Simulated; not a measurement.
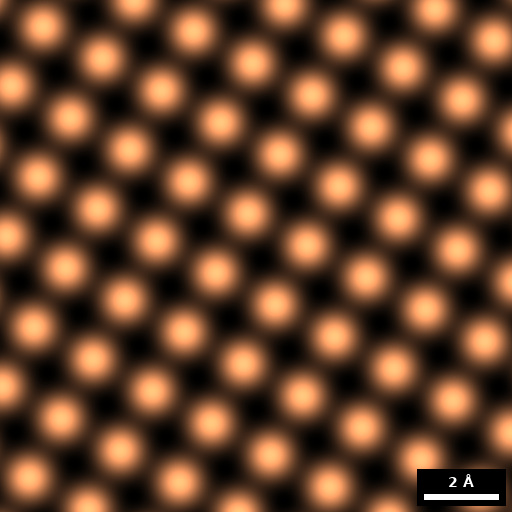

HAADF-like image of Fe (Fm-3m, No. 225). The image is simulated as a sum over atoms of Z^1.7, blurred by a 1.07 Å probe (no channelling). The probe carries 15 % of its weight in a tail 2.5 times as wide. Atomic positions: the input geometry of an electronic-structure calculation (not necessarily at equilibrium).

```cif
data_structure
_symmetry_space_group_name_H-M 'P 1'
_symmetry_Int_Tables_number 1
_cell_length_a 3.6790
_cell_length_b 3.6790
_cell_length_c 3.6790
_cell_angle_alpha 90.000
_cell_angle_beta 90.000
_cell_angle_gamma 90.000
_cell_volume 49.80
loop_
_atom_site_label
_atom_site_type_symbol
_atom_site_fract_x
_atom_site_fract_y
_atom_site_fract_z
_atom_site_occupancy
Fe1 Fe 0.00000 0.00000 0.00000 1
Fe2 Fe 0.00000 0.50000 0.50000 1
Fe3 Fe 0.50000 0.00000 0.50000 1
Fe4 Fe 0.50000 0.50000 0.00000 1
```

**Along which zone axis is the crystal seen: [211], [001], [221] or [110]? (Directions equivalent by symmetry count as one.)**

[001]. The projected cells are 1.30 × 2.12 Å, 90° for [211]; 1.84 × 1.84 Å, 90° for [001]; 0.87 × 1.37 Å, 108° for [221]; 2.25 × 2.25 Å, 109° for [110], and the image repeats as the [001] one does.

Run time: the run behind this (2 atoms in its input) took 25 s on 4 threads of Arm Neoverse V1, with a peak memory of 0.92 GiB. Command: `dft run input.yaml --threads 4 --pin off --max-ram 10240MiB --backend cpu --events-out ev --progress --plain --runs-dir out`. The host was shared, and the program was a development build.
